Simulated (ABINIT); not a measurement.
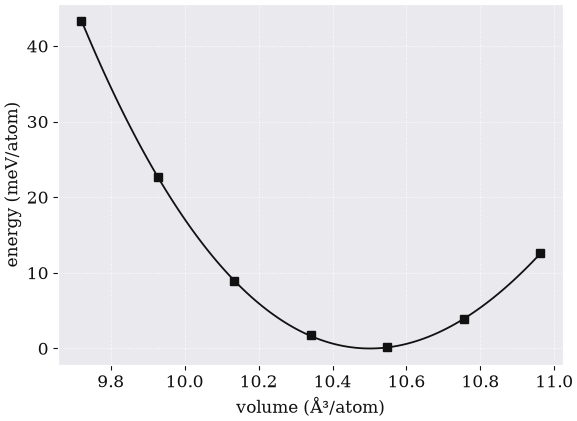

The figure shows the energy against volume.

Method: plane-wave DFT, no spin polarisation; energies at scaled volumes of the given cell, shape and fractions fixed, counted from the fit's minimum, third-order Birch-Murnaghan fit (ABINIT 10.8.3). Level: PBE.

Q: For which of these solids was it computed?
A. SiC, P6_3mc (No. 186)
B. TaSe₂, R3m (No. 160)
C. La₃InN, Pm-3m (No. 221)
D. CuI, F-43m (No. 216)

A: A, SiC: energy from 0.13 meV/atom to 43.36 meV/atom, V0 10.5 Å³/atom, B0 212 GPa. The others give: TaSe₂, energy from 0.49 meV/atom to 38.76 meV/atom, V0 23.64 Å³/atom, B0 102 GPa; CuI, energy from 0.01 meV/atom to 24.53 meV/atom, V0 28.39 Å³/atom, B0 39 GPa; La₃InN, energy from 0.21 meV/atom to 33.34 meV/atom, V0 27.34 Å³/atom, B0 65.3 GPa.

For CuI, limits of the calculation: pressures at fixed basis lie under the slope of the energies.

For La₃InN, limits of the calculation: pressures at fixed basis lie under the slope of the energies.

For SiC, limits of the calculation: pressures at fixed basis lie under the slope of the energies; shape and atomic fractions are frozen while scaling, which makes layered, chain and framework solids too stiff.

For TaSe₂, limits of the calculation: pressures at fixed basis lie under the slope of the energies; shape and atomic fractions are frozen while scaling, which makes layered, chain and framework solids too stiff.

Run times: 4 timed runs behind this (PBE equation of state; inputs of 2 to 5 atoms) needed 1.8 to 34 min of wall time each, on one thread of Arm Neoverse V1 or Arm Neoverse V2. Launch command: `abinit run.abi > log 2>&1`. The hosts were shared, so the times are rough.
